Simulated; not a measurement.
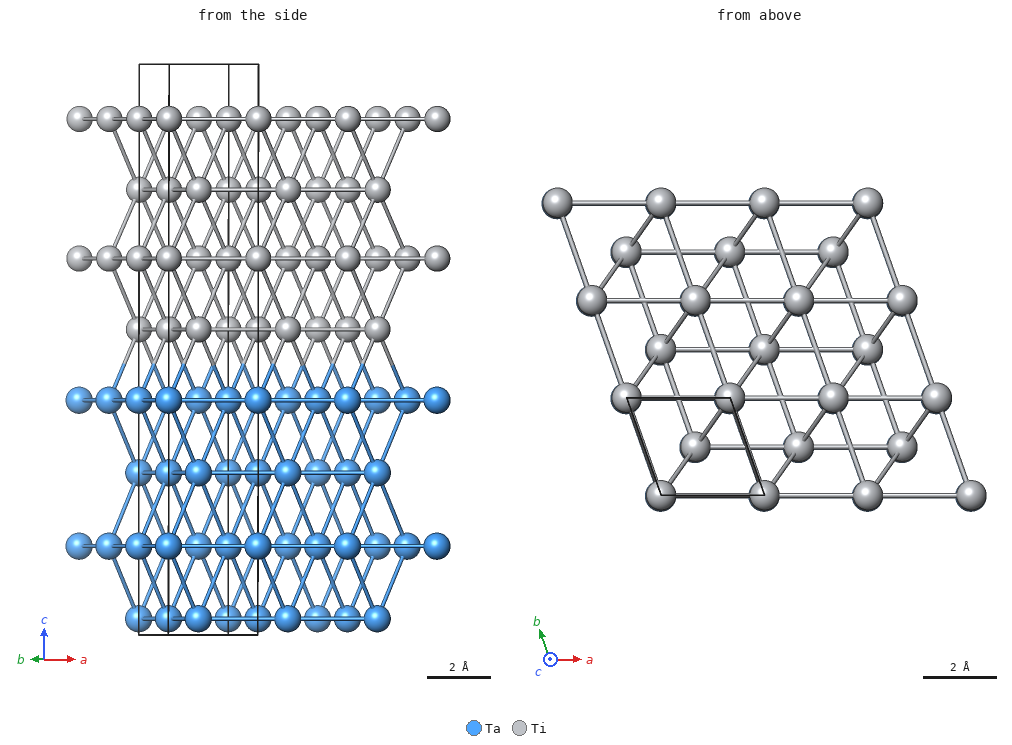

A ball-and-stick picture of a periodic stack of two materials, seen from the side and from above; the box is the simulation cell in a reduced setting, and 3×3 cells are drawn in the plane (a layer on the cell's face shows at both ends).

Which materials form the stack, and in what orientation?

Ta (1 1 0) (Im-3m, 4 atoms) and Ti (1 1 0) (Im-3m, 4 atoms).

Give the in-plane cell and the period of the stack.

The in-plane vectors are 2.84 and 2.84 Å long, those of Ta, to which Ti is strained; the stack repeats after 18.1 Å.

The atoms and the stacking vector were relaxed with the program, DFT PBEsol, scalar-relativistic, plane waves, PAW, the in-plane cell held. The two parents, named as they started, are listed structures, not always the stable forms, and thin layers can change their stacking on relaxation.

Timing: the PBEsol cell relaxation behind this (8 atoms in its input) took 2.2 min (wall time) on one thread (processor not recorded). The program was a development build.
